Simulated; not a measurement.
## Geometry relaxation, with input and output: InP

InP (4 atoms in the cell), computed with DFT r2SCAN, scalar-relativistic, plane waves, PAW, no spin polarisation.

The structure derives from a Materials Project entry. Figures and captions count atoms from 1; the log counts them from 0 in places.

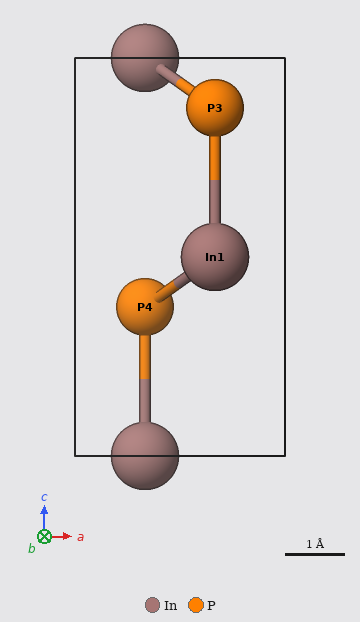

*The structure as given in the input (ball-and-stick view of the cell of the calculation, along the b axis; atoms are numbered from 1 in the order of the input). An atom can appear more than once, as a periodic image.*

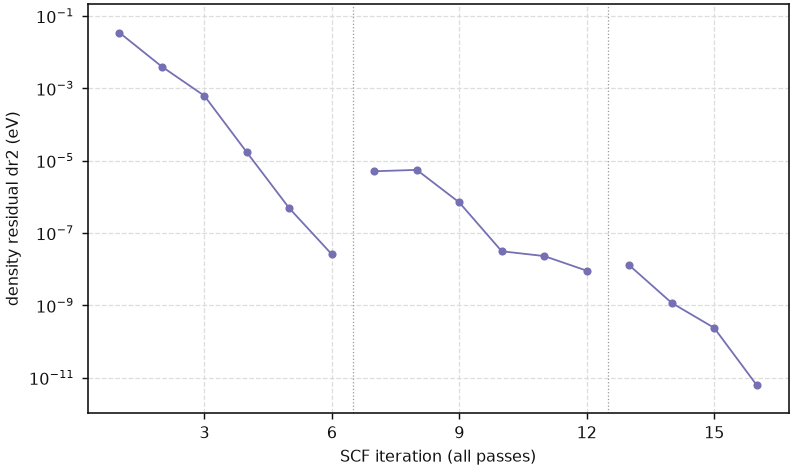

*Convergence of the self-consistent field: density residual dr2 against the SCF iteration. The dotted lines part the SCF passes of the relaxation: geometry steps, rejected trials and re-solves on a re-selected basis.*

The passes take 6, 6 and 4 iterations.

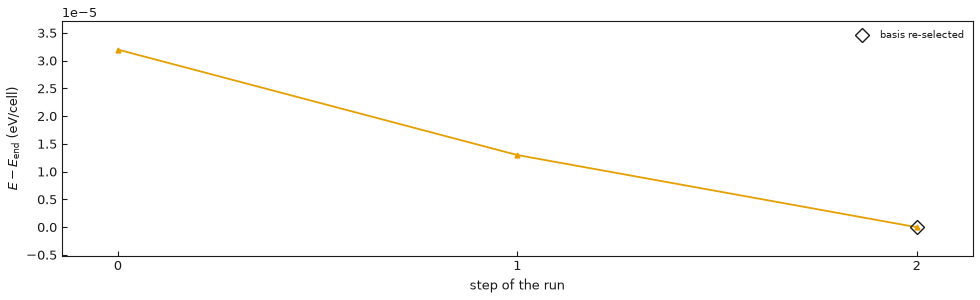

*Progress of the relaxation, step by step (the first geometry is step 0 here and step 1 in the log).*

The atoms keep their places relative to the cell (all moves are under 0.005 Å). The energy falls by next to nothing (0.0 meV per cell of the calculation) in 1 geometry step. Largest force component: 0.0032 eV/Å at the start, 0.00042 eV/Å at the end. Pressure: 0.09 GPa at the start and −0.03 GPa at the end. A last SCF at the same geometry on a re-selected plane-wave basis shifts the energy by next to nothing (0.0 meV per cell of the calculation).

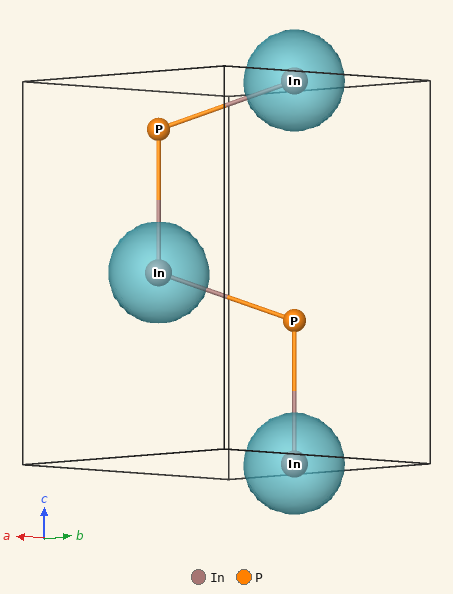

*Isosurface of the valence charge density (pseudo) at 0.8 e/Å³ (cyan), seen at an oblique angle. Sticks mark near contacts. The outline is the cell set on symmetry axes.*

At this value the density breaks into separate islands; it holds about 50 % of the electrons treated as valence (semicore included). It is pinched off along the In–P (2.56 Å) contacts. On the grid the lowest density along these lines, outside the cores, is 0.44 e/Å³ (In–P, 2.56 Å). The fields are those of the smooth PAW valence density.

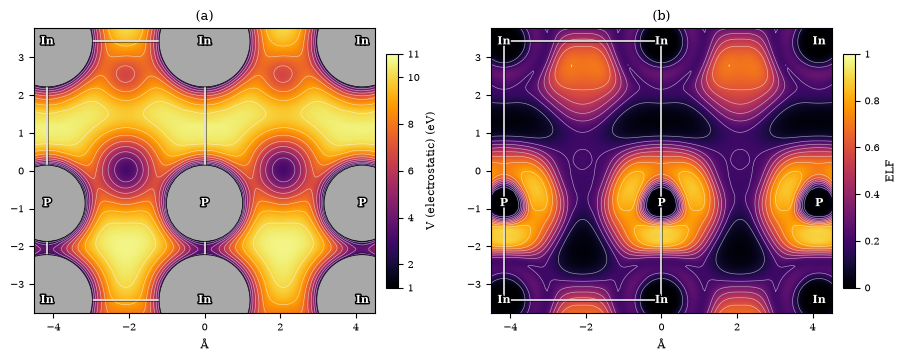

*(a) electrostatic potential (local pseudopotential plus Hartree) felt by an electron; (b) electron localisation function on the (100) plane of the conventional cell. Grey discs, where drawn, cover atomic cores.*

Atoms in the plane: In and P. In–P (2.56 Å): the ELF is about 0.55 at the midpoint. Outside the cores the potential energy rises away from the atoms and is highest about 2.4 Å from the nearest atoms; outside the discs it spans about 9 eV, and its zero is arbitrary.

These pictures come from the run below.

**The input**
```yaml
crystal:
  lattice:
    - [4.1681106533, 0.0, 0.0]
    - [-2.0840553266, 3.6096897115, 0.0]
    - [0.0, 0.0, 6.83999007]
  atoms:
    - { symbol: In, position: [0.66666667, 0.33333333, 0.50019625] }
    - { symbol: In, position: [0.33333333, 0.66666667, 0.00019625] }
    - { symbol: P, position: [0.66666667, 0.33333333, 0.87480475] }
    - { symbol: P, position: [0.33333333, 0.66666667, 0.37480475] }
basis:
  ecutwfc: 500
kpoints:
  mp_grid: { grid: [6, 6, 4] }
hamiltonian:
  xc: r2scan
scf:
  occupations: { method: gaussian, width: 0.02 }
output:
  forces: true
  stress: true
  eigenvalues: true
  write_density: true
  write_potential: true
  elf: true
  volumetric_format: npy
relax:
  adjacent_minimum: "off"
  f_tol: 0.005
  max_steps: 80
  cell: { stress_tol: 0.05 }
```

Launched with:
```bash
dft run input.yaml --threads 2 --pin off --max-ram 5120MiB --backend cpu --events-out ev --progress --plain --runs-dir out
```

**Output**
```
Engine: dft, aarch64-unknown-linux-gnu
Pseudopotentials: kind: paw
Pseudopotential: In, paw, valence charge 13, recommended cutoff 500 eV (meta_gga), In.paw
Pseudopotential: P, paw, valence charge 5, recommended cutoff 500 eV (meta_gga), P.paw
Functional definition: r2SCAN
  parameter k0 = 0.174
  parameter k1 = 0.065
  parameter a1 = 4.9479
  exchange = r2scan_x(k0 = k0, k1 = k1, a1 = a1)
  correlation = r2scan_c
Crystal: 4 atoms, lattice volume = 102.912 Å³
Basis set: ecut = 500 eV, 2623 PW (Γ), exchange–correlation on 128×128×200 points (64 copies of the dense FFT grid, shifted against one another)
Bands: 22, of which v1, the nominal top of the filled ones, is band 18 counted from 1 (17 counted from 0)
Symmetry: 12 space group operations
Space group: P63mc (ITA 186), of the structure as read, at distance tolerance 4.7e-5 Å
k-points: 21 of 144 (time reversal used)
Non-local potential: In, projectors of the file, l = 0: 2, l = 1: 2, l = 2: 2, l = 3: 2
Non-local potential: P, projectors of the file, l = 0: 2, l = 1: 2, l = 2: 2
PAW form: soft (Blöchl's): semilocal exchange-correlation on the pseudo side does not see the compensation charge
PAW frozen core: In, regenerated for the run's functional (the file was generated under x = pbe(κ = 0.804, μ = 0.2195149727645171), c = pbe(β = 0.06672455060314922))
PAW frozen core: P, regenerated for the run's functional (the file was generated under x = pbe(κ = 0.804, μ = 0.2195149727645171), c = pbe(β = 0.06672455060314922))
PAW one-centre angular grid: In, 590 points (default); XC on 289 of its mesh's 2783 points in the sphere
PAW one-centre angular grid: P, 302 points (default); XC on 160 Gauss nodes
Initial density: superposition of atomic densities (neutral atoms: chi_scale 0, normalization atom), corrected by the library's trained network
Initial wavefunctions: pseudopotential atomic-orbital guess
Functional: x = r2scan, c = r2scan; τ floored in thin density (d = 2e-4 eV/Å³)
SCF iter   1: F=—  HF=-12743.435294 eV  |F-HF|=—  |Δ(HF+E_count)|=         —  Δρ=6.76e-3  dr2=3.47e-2  dr2_τ=2.10e-2  ethr=1.77e-3  ⟨swp⟩=7.3  Hψ=2609  notcnv=0
preconditioner: auto → Resta (q_TF=auto, 2.290 Å⁻¹)  ε∞=3.5  [insulator: Δε(μ)=1.049 eV  Ē_g=13.991 eV  σ=0.020 eV  W_gap=1.00  n_scr=22 (ndim 8)  ℏωp=22.0 eV  f_vac=0.035  D(μ)=0.00/eV (n_scr^D=0)  ε∞_Penn≈3.5]
SCF iter   2: F=—  HF=-12743.448521 eV  |F-HF|=—  |Δ(HF+E_count)|=   1.32e-2  Δρ=2.53e-3  dr2=3.98e-3  dr2_τ=1.97e-4  ethr=9.65e-5  ⟨swp⟩=3.1  Hψ=1182  notcnv=0
SCF iter   3: F=—  HF=-12743.448812 eV  |F-HF|=—  |Δ(HF+E_count)|=   2.91e-4  Δρ=8.91e-4  dr2=6.23e-4  dr2_τ=1.41e-5  ethr=1.11e-5  ⟨swp⟩=2.8  Hψ=875  notcnv=0
SCF iter   4: F=—  HF=-12743.448963 eV  |F-HF|=—  |Δ(HF+E_count)|=   1.51e-4  Δρ=1.04e-4  dr2=1.70e-5  dr2_τ=5.18e-7  ethr=1.73e-6  ⟨swp⟩=2.2  Hψ=652  notcnv=0
SCF iter   5: F=—  HF=-12743.448963 eV  |F-HF|=—  |Δ(HF+E_count)|=   3.15e-7  Δρ=2.19e-5  dr2=4.83e-7  dr2_τ=1.96e-8  ethr=4.73e-8  ⟨swp⟩=2.0  Hψ=829  notcnv=0
SCF iter   6: F=-12743.448963 eV  HF=-12743.448963 eV  |F-HF|=4.79e-9  |Δ(HF+E_count)|=   1.16e-8  Δρ=4.24e-6  dr2=2.58e-8  dr2_τ=1.72e-9  ethr=2.78e-10  ⟨swp⟩=12.2  Hψ=3931  notcnv=0
SCF 1 converged in 6 iterations: F = -12743.448963 eV  dr2 = 2.58e-8
  greatest PAW one-centre occupation: 0.981 electrons in one spin orbital (limit 2), on the In atom at site 0 (counted from 0), in its partial waves of l = 2
relax step   1: F+E_penalty+E_count = -12743.44896347 eV  Δ(F+E_penalty+E_count) = +0.000e0 eV  max|allowed force component| = 3.221e-3 eV/Å  Δτ_max = 0.0000 Å  P = +0.089 GPa  Ω = 102.912 Å³  (6 SCF iters, dr2 threshold 1.00e-7 eV, accepted)
Crystal: 4 atoms, lattice volume = 103.086 Å³
Initial density: handed on by an earlier stage of this run
Initial wavefunctions: those handed on with the density
iter 1 solved again at ethr=1.30e-8 eV; its pass at ethr=3.10e-3 eV (dr2=4.70e-6 eV) is discarded
SCF iter   1: F=—  HF=-12743.448891 eV  |F-HF|=—  |Δ(HF+E_count)|=         —  Δρ=5.53e-5  dr2=5.10e-6  dr2_τ=3.23e-5  ethr=1.30e-8  ⟨swp⟩=3.1  Hψ=2935  notcnv=0
preconditioner: auto → Resta (q_TF=auto, 2.290 Å⁻¹)  ε∞=3.5  [insulator: Δε(μ)=1.098 eV  Ē_g=13.900 eV  σ=0.020 eV  W_gap=1.00  n_scr=22 (ndim 8)  ℏωp=21.9 eV  f_vac=0.029  D(μ)=0.00/eV (n_scr^D=0)  ε∞_Penn≈3.5]
SCF iter   2: F=—  HF=-12743.448983 eV  |F-HF|=—  |Δ(HF+E_count)|=   9.12e-5  Δρ=5.52e-5  dr2=5.57e-6  dr2_τ=4.17e-8  ethr=1.30e-8  ⟨swp⟩=2.1  Hψ=844  notcnv=0
SCF iter   3: F=—  HF=-12743.448982 eV  |F-HF|=—  |Δ(HF+E_count)|=   1.01e-6  Δρ=2.16e-5  dr2=7.02e-7  dr2_τ=1.32e-8  ethr=1.30e-8  ⟨swp⟩=2.0  Hψ=605  notcnv=0
SCF iter   4: F=—  HF=-12743.448982 eV  |F-HF|=—  |Δ(HF+E_count)|=   8.07e-8  Δρ=5.61e-6  dr2=3.13e-8  dr2_τ=1.21e-9  ethr=1.95e-9  ⟨swp⟩=2.0  Hψ=635  notcnv=0
SCF iter   5: F=—  HF=-12743.448982 eV  |F-HF|=—  |Δ(HF+E_count)|=   1.20e-8  Δρ=3.58e-6  dr2=2.31e-8  dr2_τ=2.42e-10  ethr=6.15e-11  ⟨swp⟩=10.4  Hψ=3400  notcnv=0
SCF iter   6: F=-12743.448982 eV  HF=-12743.448982 eV  |F-HF|=3.57e-9  |Δ(HF+E_count)|=   2.46e-9  Δρ=2.55e-6  dr2=9.10e-9  dr2_τ=8.64e-11  ethr=6.15e-11  ⟨swp⟩=8.2  Hψ=2653  notcnv=0
SCF 2 converged in 6 iterations: F = -12743.448982 eV  dr2 = 9.10e-9
relax step   2: F+E_penalty+E_count = -12743.44898164 eV  Δ(F+E_penalty+E_count) = -1.817e-5 eV  max|allowed force component| = 4.215e-4 eV/Å  Δτ_max = 0.0002 Å  P = -0.027 GPa  Ω = 103.086 Å³  energy of the carried Pulay correction = -1.611e-5 eV  (6 SCF iters, dr2 threshold 2.21e-8 eV, accepted)
Initial wavefunctions: pseudopotential atomic-orbital guess (no wavefunctions were taken with the density)
iter 1 solved again at ethr=1.85e-7 eV; its pass at ethr=3.10e-3 eV (dr2=6.66e-5 eV) is discarded
SCF iter   1: F=—  HF=-12743.448995 eV  |F-HF|=—  |Δ(HF+E_count)|=         —  Δρ=3.17e-6  dr2=1.29e-8  dr2_τ=6.94e-10  ethr=1.85e-7  ⟨swp⟩=4.0  Hψ=4038  notcnv=0
eigensolver tolerance schedule: the retry pair's looser diagonalisation over-reported the residual by 5159.50 of it (diagonalisation noise at 0.45 of the residual, at the tolerance the schedule requests for it); recorded, not acted on — ethr = c·dr2/N_el stays at c = 1.0e-1
preconditioner: auto → Resta (q_TF=auto, 2.290 Å⁻¹)  ε∞=3.5  [insulator: Δε(μ)=1.096 eV  Ē_g=13.900 eV  σ=0.020 eV  W_gap=1.00  n_scr=22 (ndim 8)  ℏωp=21.9 eV  f_vac=0.029  D(μ)=0.00/eV (n_scr^D=0)  ε∞_Penn≈3.5]
SCF iter   2: F=—  HF=-12743.448995 eV  |F-HF|=—  |Δ(HF+E_count)|=   1.15e-7  Δρ=1.17e-6  dr2=1.17e-9  dr2_τ=3.30e-10  ethr=3.59e-11  ⟨swp⟩=3.6  Hψ=1045  notcnv=0
SCF iter   3: F=—  HF=-12743.448995 eV  |F-HF|=—  |Δ(HF+E_count)|=  2.67e-10  Δρ=5.26e-7  dr2=2.39e-10  dr2_τ=1.64e-11  ethr=3.25e-12  ⟨swp⟩=2.7  Hψ=795  notcnv=0
SCF iter   4: F=-12743.448995 eV  HF=-12743.448995 eV  |F-HF|=1.27e-11  |Δ(HF+E_count)|=  3.82e-11  Δρ=7.17e-8  dr2=6.28e-12  dr2_τ=8.30e-13  ethr=1.00e-12  ⟨swp⟩=6.7  Hψ=2846  notcnv=0
SCF 3 converged in 4 iterations: F = -12743.448995 eV  dr2 = 6.28e-12
  greatest PAW one-centre occupation: 0.981 electrons in one spin orbital (limit 2), on the In atom at site 1 (counted from 0), in its partial waves of l = 2
relax step   3: F+E_penalty+E_count = -12743.44899490 eV  Δ(F+E_penalty+E_count) = -1.326e-5 eV  max|allowed force component| = 4.221e-4 eV/Å  Δτ_max = 0.0000 Å  P = -0.027 GPa  Ω = 103.086 Å³  stress off target by 2.98e-2 GPa  SCF on the basis re-selected at this cell (its energy is not comparable with the rows above)  (4 SCF iters)
basis re-selected at this cell: Δ(F+E_penalty+E_count) = -1.326e-5 eV, ΔP = +0.000 GPa vs the last step (what re-selecting the basis moved, of the pressure what is left beyond the Pulay correction that the steps carried, after the strain that the cell walked since its last selection, with what the two solves' SCF thresholds leave and, on support functions, any second-order correction that the steps lacked; it is no measure of the basis error at this ecutwfc). This SCF's stress stands 2.98e-2 GPa from its target on what of the cell is left free (relax.cell.stress_tol is 5.00e-2 GPa) and its largest allowed force component is 4.22e-4 eV/Å (relax.f_tol is 5.00e-3 eV/Å): within both
SCF converged after 4 iterations
Free energy (F): -12743.448995 eV
Harris-Foulkes:  -12743.448995 eV  (|F-HF|=1.27e-11)
Internal energy: -12743.448995 eV  (E = F + TS)
E sigma→0 (E₀):  -12743.448995 eV
Fermi energy:    7.115181 eV
--- Per-component energies (eV) ---
  E_band       = -132.090456
  E_kinetic    = 625.435457
  E_local      = -2832.957494  (includes V_loc(G=0)·N_el)
  E_nonlocal   = 803.076504
  E_hartree    = 1119.364248
  E_xc         = -517.497346
  E_vxc        = -341.753207  (∫ρ·V_xc dr)
  E_paw        = -9522.888011  (= ΣΔE_a)
  E_vpaw       = -645.022700  (= ΣTr[D̂ρ^β])
  E_aug_tail   = 0.000017  (compensation charges beyond the density's cutoff)
  E_vtau       = 20.402397  (kinetic-family band-sum trace: ∫τ·v_τ [+ j·A + Jᵃ·Aᵃ] dr)
  E_ewald      = -2419.731777
  E_core_change = 1.749407  (= ΣΔE_core)
  E_smearing   = -0.000000  (= −TS)
  E_closure    = 0.000000  (closes the sum)
  Σ components = -12743.448995   (vs F -12743.448995, Δ=0.00e0)
--- Forces (eV/Å), atoms counted from 1 ---
  atom   1  In     0.00000000     0.00000000    -0.00042160
  atom   2  In    -0.00000000    -0.00000000    -0.00042160
  atom   3  P     -0.00000000     0.00000000     0.00042269
  atom   4  P      0.00000000    -0.00000000     0.00042269
  max |Σ_I F_I| component: 2.17e-6 eV/Å
--- Stress (GPa, compression-positive) ---
       -0.025934      -0.000000       0.000000
       -0.000000      -0.025934       0.000000
        0.000000       0.000000      -0.029772
  P = ⅓ Tr σ = -0.0272 GPa (-0.272 kbar)
--- Band table (eV; the first three rows and the last of 21) ---
  k-point 0: bands = ["-8.2649", "-8.1433", "-8.1360", "-8.1360", "-8.1127", "-8.1127", "-8.0031", "-8.0031", "-7.9707", "-7.9707", "-5.3194", "-3.5899", "0.7612", "5.5288", "5.5288", "6.4602", "6.5671", "6.5671", "7.6630", "8.1126", "10.8452", "10.8452"]
  k-point 1: bands = ["-8.2477", "-8.1618", "-8.1333", "-8.1333", "-8.1168", "-8.1168", "-7.9977", "-7.9977", "-7.9748", "-7.9748", "-5.1397", "-3.9670", "1.4612", "4.9802", "5.6583", "5.6583", "6.3864", "6.3864", "8.2781", "8.6969", "11.0038", "11.0038"]
  k-point 2: bands = ["-8.2055", "-8.2055", "-8.1257", "-8.1257", "-8.1257", "-8.1257", "-7.9856", "-7.9856", "-7.9856", "-7.9856", "-4.6369", "-4.6369", "3.0624", "3.0624", "5.9976", "5.9976", "5.9976", "5.9976", "8.7040", "8.7040", "11.4522", "11.4522"]
  k-point 20: bands = ["-8.2887", "-8.2887", "-8.0798", "-8.0798", "-8.0748", "-8.0748", "-7.9914", "-7.9914", "-7.9885", "-7.9885", "-3.0664", "-3.0664", "0.8479", "0.8479", "3.2988", "3.2988", "5.0899", "5.0899", "9.4281", "9.4281", "11.5162", "11.5162"]
--- Relaxed structure (2 steps of the walk, 2 accepted, 1 SCFs on fresh bases) ---
  F+E_penalty+E_count = -12743.44899490 eV   max|allowed force component| = 4.221e-4 eV/Å   (the final SCF, on the basis selected at the relaxed cell)
  cell:  # Å, volume = 103.0856 Å³
    - [4.170409242463021, -2.8883461595315857e-11, -7.137513723028607e-36]
    - [-2.0852046212064965, 3.6116803481648345, 1.2840659167379406e-35]
    - [0.0, -1.1712866344162713e-35, 6.844002519545074]
  atoms:
    - { symbol: In, position: [0.6666666666666667, 0.33333333333333326, 0.5002296675113367] }
    - { symbol: In, position: [0.33333333333333326, 0.6666666666666665, 0.00022966751133671157] }
    - { symbol: P, position: [0.6666666666666667, 0.33333333333333326, 0.8747713324886632] }
    - { symbol: P, position: [0.33333333333333326, 0.6666666666666665, 0.3747713324886633] }
```

**Trajectory as extended XYZ (Å, eV, eV/Å), 3 frames, from step=1 to step=3**
```
4
Lattice="4.1681 0.0000 0.0000 -2.0841 3.6097 0.0000 0.0000 0.0000 6.8400" Properties=species:S:1:pos:R:3:forces:R:3 step=1 energy=-12743.44896 pressure_GPa=0.09
In    2.0841    1.2032    3.4213    0.0000   0.0000   0.0032
In    0.0000    2.4065    0.0013    0.0000   0.0000   0.0032
P     2.0841    1.2032    5.9837    0.0000   0.0000  -0.0032
P     0.0000    2.4065    2.5637    0.0000   0.0000  -0.0032
4
Lattice="4.1704 0.0000 0.0000 -2.0852 3.6117 0.0000 0.0000 0.0000 6.8440" Properties=species:S:1:pos:R:3:forces:R:3 step=2 energy=-12743.44898 pressure_GPa=-0.03
In    2.0852    1.2039    3.4236    0.0000   0.0000  -0.0004
In    0.0000    2.4078    0.0016    0.0000   0.0000  -0.0004
P     2.0852    1.2039    5.9869    0.0000   0.0000   0.0004
P     0.0000    2.4078    2.5649    0.0000   0.0000   0.0004
4
Lattice="4.1704 0.0000 0.0000 -2.0852 3.6117 0.0000 0.0000 0.0000 6.8440" Properties=species:S:1:pos:R:3:forces:R:3 step=3 energy=-12743.44900 pressure_GPa=-0.03
In    2.0852    1.2039    3.4236    0.0000   0.0000  -0.0004
In    0.0000    2.4078    0.0016    0.0000   0.0000  -0.0004
P     2.0852    1.2039    5.9869    0.0000   0.0000   0.0004
P     0.0000    2.4078    2.5649    0.0000   0.0000   0.0004
```

**Results in brief**

| quantity | value |
| --- | --- |
| outcome | converged |
| space group (tolerance 0.01 Å) | P6₃mc (186) |
| electrons treated | 36 |
| free energy | −12743.4490 eV |
| Fermi energy | 7.115 eV |
| gap on the k-point mesh | 1.10 eV |
| pressure | −0.03 GPa |
| final volume | 103.09 Å³ |
| largest force (length of the vector) at the end | under 0.001 eV/Å |
| final cell | a = 4.170 Å, b = 4.170 Å, c = 6.844 Å, α = 90.00°, β = 90.00°, γ = 120.00° |
| hardware | 2 threads of Arm Neoverse V1, 24 GiB of memory available, shared host |
| wall time | 24 s (CPU time 47 s) |
| peak memory | 0.55 GiB |
